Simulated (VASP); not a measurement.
**A series of single points on HfRu**

System: HfRu (Pm-3m, 2 atoms in the cell).
Method: Kohn-Sham DFT of a periodic cell, PBE, VASP PAW PBE potentials, recommended, no spin polarisation (VASP 6.6.1).

The 7 runs differ only in the geometry, by an even scaling of the cell at fixed fractional positions. The structure derives from an entry of the Crystallography Open Database.

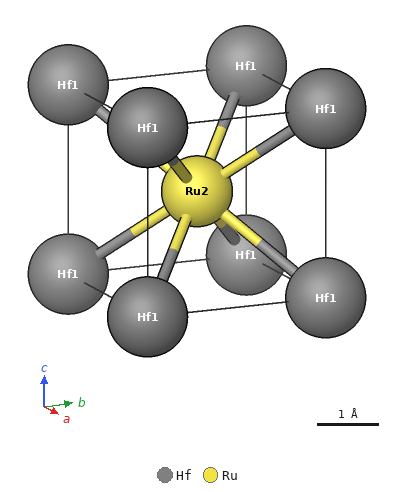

Figure 1. The structure of run 4 (ball-and-stick view of the cell of the calculation, seen slightly off an axis; atoms are numbered from 1 in the order of the input).

### INCAR of run 4
```
  PREC = Accurate
  ENCUT = 520
  EDIFF = 1E-7
  ISMEAR = -1
  SIGMA = 0.05
  LREAL = F
  LASPH = T
  NELM = 80
  ALGO = Normal
  ISIF = 2
  LWAVE = F
  LCHARG = F
  GGA = PE
  NBANDS = 19
```

### KPOINTS of run 4
```
Automatic mesh
0
Gamma
  8 8 8
```

### POSCAR of run 4
```
HfRu
1.0
    3.2330000000      0.0000000000      0.0000000000
    0.0000000000      3.2330000000      0.0000000000
    0.0000000000      0.0000000000      3.2330000000
Hf Ru
1 1
Direct
    0.0000000000      0.0000000000      0.0000000000
    0.5000000000      0.5000000000      0.5000000000
```

Command:
```bash
cat potpaw_PBE.64/Hf_pv/POTCAR potpaw_PBE.64/Ru_pv/POTCAR > POTCAR
mpirun -np 1 vasp_std > vasp.out
```

Run 2 has the same physical settings and fractional positions; its lattice vectors (Å) are:
```
   3.189305    0.000000    0.000000
   0.000000    3.189305    0.000000
   0.000000    0.000000    3.189305
```

### Results, with one run withheld

```tsv
run	volume per atom (Å³)	free energy per atom, from the lowest run given (meV)	pressure (GPa)
1	15.882	54.14	15.98
2	16.220	?	?
3	16.558	8.13	6.00
4	16.896	0.00	1.65
5	17.234	0.58	−2.28
6	17.572	9.01	−5.80
7	17.910	24.50	−8.96
```

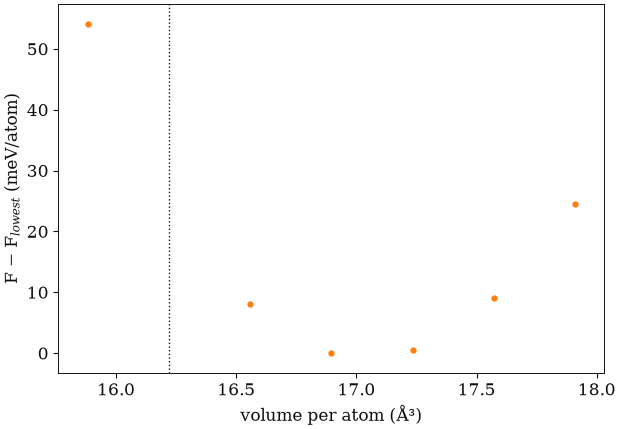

Figure 2. Free energy per atom of the runs given; the dotted line marks run 2.

Estimate the energy of run 2 from the others.

A cubic polynomial in V^(−2/3) (the Birch–Murnaghan form), fitted to the 6 runs given, misses them by at most 0.01 meV per atom. With x = V^(−2/3) − 0.15133 Å⁻², it reads F = −0.64889 + 659.7 x + 1.0411e+06 x² + 2.4242e+05 x³ (meV per atom). At run 2 it gives 25.82 meV per atom, and the run itself gives 25.87. The slope of the fit gives a pressure −dF/dV of 10.82 GPa there, and the run prints 10.77 GPa. The two needn't agree exactly: the fit is approximate, and the printed stress carries an error of its own. The fit has its minimum at 17.040 Å³ per atom, where V d²F/dV² gives 198 GPa: the bulk modulus at this level, since symmetry fixes the shape and the positions.

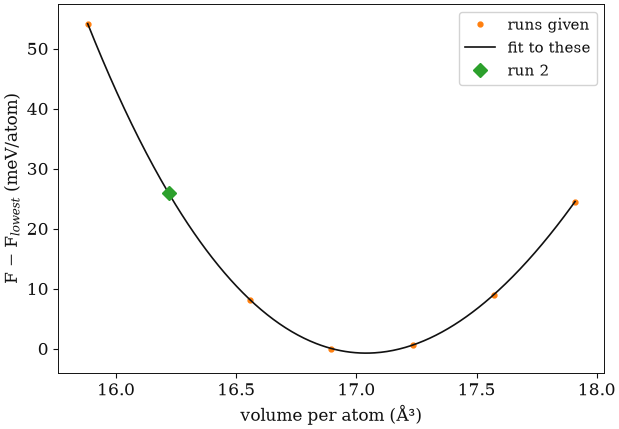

Figure 3. The fit and the withheld run.

### OSZICAR and lines of OUTCAR (run 2)
```
N       E                     dE             d eps       ncg     rms          rms(c)
DAV:   1     0.168119893434E+03    0.16812E+03   -0.14342E+04  1330   0.130E+03
DAV:   2    -0.173236568237E+02   -0.18544E+03   -0.18149E+03  1460   0.365E+02
DAV:   3    -0.214732041865E+02   -0.41495E+01   -0.41257E+01  1548   0.506E+01
DAV:   4    -0.215049368668E+02   -0.31733E-01   -0.31721E-01  1595   0.462E+00
DAV:   5    -0.215054808288E+02   -0.54396E-03   -0.54394E-03  1569   0.509E-01    0.664E+01
DAV:   6    -0.209141682781E+02    0.59131E+00   -0.17486E+00  1455   0.102E+01    0.339E+01
DAV:   7    -0.212183635359E+02   -0.30420E+00   -0.49060E+00  1428   0.105E+01    0.215E+01
DAV:   8    -0.206842693290E+02    0.53409E+00   -0.27860E+00  1399   0.950E+00    0.357E+00
DAV:   9    -0.206812349757E+02    0.30344E-02   -0.60336E-02  1483   0.175E+00    0.357E+00
DAV:  10    -0.206808077146E+02    0.42726E-03   -0.11459E-03  1578   0.249E-01    0.269E-01
DAV:  11    -0.206807978822E+02    0.98324E-05   -0.59532E-05  1591   0.549E-02    0.101E-01
DAV:  12    -0.206808021892E+02   -0.43070E-05   -0.10762E-05  1644   0.255E-02    0.164E-02
DAV:  13    -0.206808021183E+02    0.70940E-07   -0.66639E-07  1588   0.575E-03
   1 F= -.20680802E+02 E0= -.20676886E+02  d E =-.783242E-02
[... from OUTCAR:]
  free energy    TOTEN  =       -20.68080212 eV
  energy without entropy =      -20.67296970  energy(sigma->0) =      -20.67688591
 E-fermi :   9.1372     XC(G=0): -12.9380     alpha+bet :-16.6042
  free  energy   TOTEN  =       -20.6808021183 eV
  energy  without entropy=      -20.6729696959  energy(sigma->0) =      -20.67688591
```

Notes: Spin–orbit coupling is left out, which matters for Hf.

Wall-clock times with 2 atoms in the input: PBE single point, 12 s; PBE equation of state (6 runs), 15 to 20 s each. They ran on one MPI rank of Intel Xeon Platinum 8559C (Emerald Rapids). This isn't a like-for-like benchmark. The hosts were shared with other jobs.
